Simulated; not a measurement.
**Sn7O16 (cell with a defect): density, localisation and related maps**

Input file:

```
crystal:
  lattice:
    - [-4.8271899931, 4.8271899931, 0.0]
    - [-4.8271899931, -4.8271899931, 0.0]
    - [4.8271899931, 0.0, 6.4763047095]
  atoms:
    - { symbol: Sn, position: [0.875, 0.375, 0.75] }
    - { symbol: Sn, position: [0.125, 0.625, 0.25] }
    - { symbol: Sn, position: [0.375, 0.875, 0.75] }
    - { symbol: Sn, position: [0.5, 0.5, 0.0] }
    - { symbol: Sn, position: [0.75, 0.75, 0.5] }
    - { symbol: Sn, position: [0.0, 1.0, 0.0] }
    - { symbol: Sn, position: [0.25, 0.25, 0.5] }
    - { symbol: O, position: [0.9329390188, 0.1167362683, 0.2511040536], spin: 0.333 }
    - { symbol: O, position: [0.1815765205, 0.375, 0.75] }
    - { symbol: O, position: [0.4315765205, 0.625, 0.25] }
    - { symbol: O, position: [0.6815765205, 0.875, 0.75] }
    - { symbol: O, position: [0.312982679, 0.1326069527, 0.2546372202], spin: 0.333 }
    - { symbol: O, position: [0.5684234795, 0.375, 0.75] }
    - { symbol: O, position: [0.8184234795, 0.625, 0.25] }
    - { symbol: O, position: [0.0684234795, 0.875, 0.75] }
    - { symbol: O, position: [0.501411464, 0.1959770551, 0.0030284261], spin: 0.333 }
    - { symbol: O, position: [0.7514051562, 0.4453237872, 0.5030340056], spin: 0.333 }
    - { symbol: O, position: [0.0, 0.6934234795, 0.0] }
    - { symbol: O, position: [0.25, 0.9434234795, 0.5] }
    - { symbol: O, position: [0.4973008685, 0.8009012835, -0.0009075779], spin: 0.333 }
    - { symbol: O, position: [0.7494519735, 0.064386349, 0.4985092466], spin: 0.333 }
    - { symbol: O, position: [0.0, 0.3065765205, 0.0] }
    - { symbol: O, position: [0.25, 0.5565765205, 0.5] }
  host:
    lattice:
      - [4.8271899931, 0.0, 0.0]
      - [0.0, 4.8271899931, 0.0]
      - [0.0, 0.0, 3.2381523548]
    atoms:
      - { symbol: Sn, position: [0.5, 0.5, 0.5] }
      - { symbol: Sn, position: [0.0, 0.0, 0.0] }
      - { symbol: O, position: [0.1934234795, 0.8065765205, 0.5] }
      - { symbol: O, position: [0.8065765205, 0.1934234795, 0.5] }
      - { symbol: O, position: [0.3065765205, 0.3065765205, 0.0] }
      - { symbol: O, position: [0.6934234795, 0.6934234795, 0.0] }
basis:
  ecutwfc: 420
  xc_grid: 2
kpoints:
  mp_grid: { grid: [3, 3, 3], shift: [0.0, 0.0, 0.0] }
hamiltonian:
  xc: pbe
scf:
  occupations: { method: gaussian, width: 0.02 }
  lower_state_search: "off"
output:
  forces: true
  stress: false
  eigenvalues: true
  populations: true
  charged_corrections:
    defect_position: [0.625, 0.125, 0.25]
    epsilon: [[14.0244, 0.0, 0.0], [0.0, 14.0244, 0.0], [0.0, 0.0, 10.8933]]
  write_density: true
  write_potential: true
  elf: true
  volumetric_format: npy
magnetization:
  spin_polarized: true
relax:
  adjacent_minimum: "off"
  f_tol: 0.03
  max_steps: 40
```

Run with:

```sh
dft run input.yaml --threads 8 --pin off --max-ram 16384MiB --backend cpu --events-out ev --progress --plain --runs-dir out
```

The fields are those of the relaxed geometry.

Spin-polarised.

All numbers below come from DFT PBE, scalar-relativistic, plane waves, PAW.

The density is the valence pseudo-density of a PAW calculation; it isn't the true density close to the nuclei.

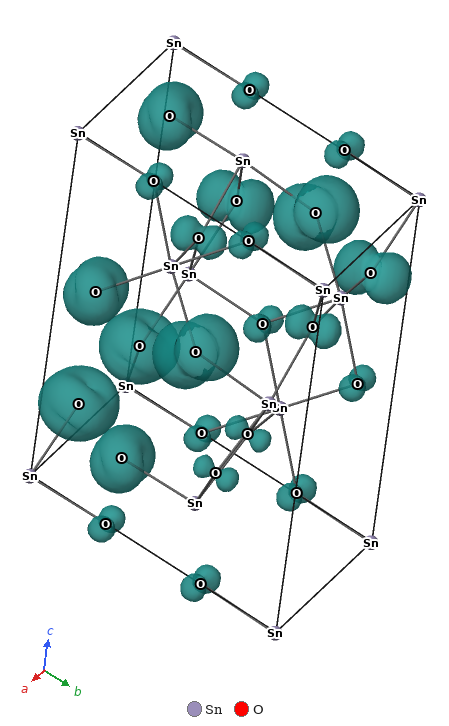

Figure 1. Isosurface of the spin density at +0.03 e/Å³ (teal), seen slightly off an axis. Sticks mark near contacts.

Which atoms carry the moments, and with what signs?

The largest spin moments sit on O: +0.6 μB (×4) in one cell of 23 atoms: parallel main moments (a ferromagnetic arrangement) in this solution. The cell of the calculation (23 atoms) carries 4.0 μB of net spin moment.

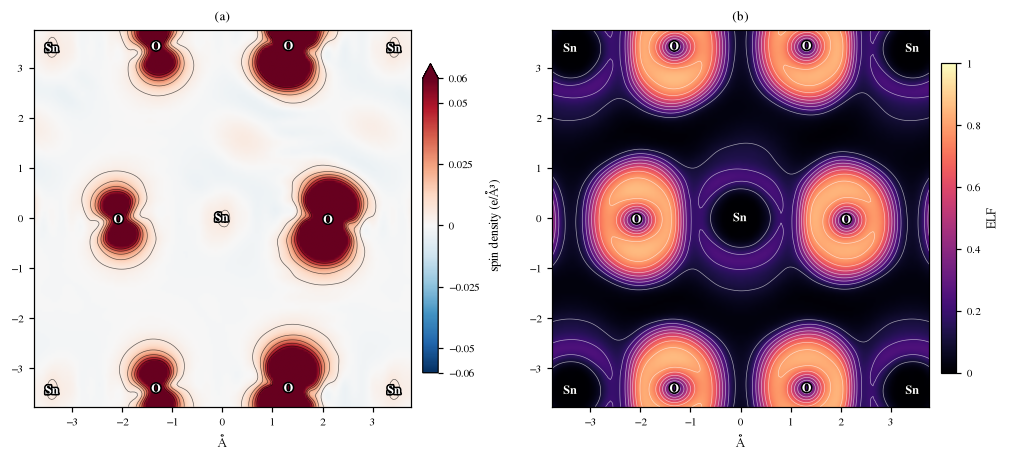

Figure 2. (a) spin density (up minus down); (b) electron localisation function on the (001) plane of the calculation cell.

Describe what can be read from this map.

Atoms in the plane: Sn and O. Sn–O (2.07 Å): the ELF peaks at about 0.85 in the valence shell of O, 0.6 Å from its nucleus, and is about 0.25 at the midpoint: no localised pair shows between them. Sn–O (2.12 Å): the ELF peaks at about 0.85 in the valence shell of O, 0.6 Å from its nucleus, and is about 0.20 at the midpoint (no shared electron pair shows on this line). The ELF also peaks beside O, away from the bonds: non-bonding electrons, paired or unpaired.

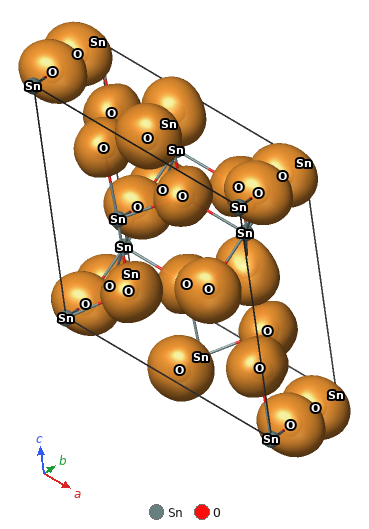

Figure 3. Isosurface of the electron localisation function at 0.65 (orange), seen slightly off an axis. Only the valence region is drawn (cores and ρ < 0.01 e/Å³ removed). Sticks mark near contacts.

Identify the bonds, lone pairs and shells in this picture.

The ELF exceeds this value in 16 regions wrapped around O (the valence shell of each), counted in one cell of 23 atoms. Any copies at cell faces, edges or corners count once. Along the contacts the grid gives the following. Sn–O (2.01 Å): the ELF peaks at about 0.80 in the valence shell of O, 0.6 Å from its nucleus, and is about 0.25 at the midpoint; no shared electron pair shows on this line. Sn–O (2.05 Å): the ELF peaks at about 0.80 in the valence shell of O, 0.6 Å from its nucleus, and is about 0.25 at the midpoint; no localised pair shows between them.

Does the calculation give a band gap?

It is gapless in this calculation (a metal or semimetal).

Time and hardware: the PBE relaxation behind this (23 atoms in its input) took 7 min (wall time) on 8 threads of Arm Neoverse V2, with a peak memory of 2 GiB. The machine was shared with other jobs. The program was a development build.
